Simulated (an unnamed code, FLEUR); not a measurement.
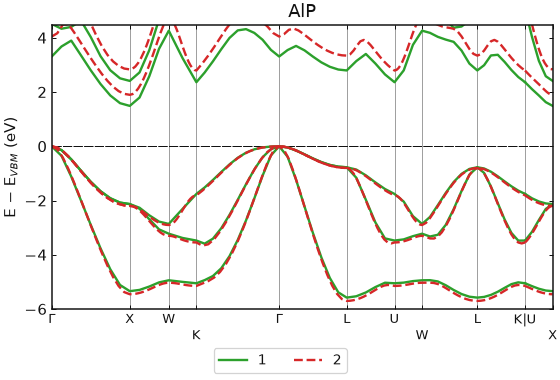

Band structures of zincblende AlP, space group F-43m, 2 atoms in the primitive cell (cubic a = 5.451 Å), by two methods on the same cell. Each is counted from its own valence-band top.

Question: Which curve is which? The methods: r2SCAN (unnamed code), AM05 (FLEUR).

Answer: 1 is AM05 (FLEUR); 2 is r2SCAN (unnamed code). AM05 (FLEUR) gives a gap of 1.49 eV along the path and r2SCAN (unnamed code) gives a gap of 1.90 eV along the path.

Settings. AM05 (FLEUR): all-electron, no spin polarisation, no spin-orbit coupling, 8×8×8 k mesh, Fermi-Dirac smearing of 0.05 eV (FLEUR). r2SCAN (unnamed code): unnamed-code PAW, no spin polarisation, no spin-orbit coupling, 8×8×8 k mesh, 500 eV cutoff, Fermi-Dirac smearing of 0.05 eV (unnamed code).

The two runs differ in program as well. LDA, GGA and most meta-GGA functionals understate gaps. r2SCAN (unnamed code): the PAW data sets were made with another functional.

The unnamed code was a development build.
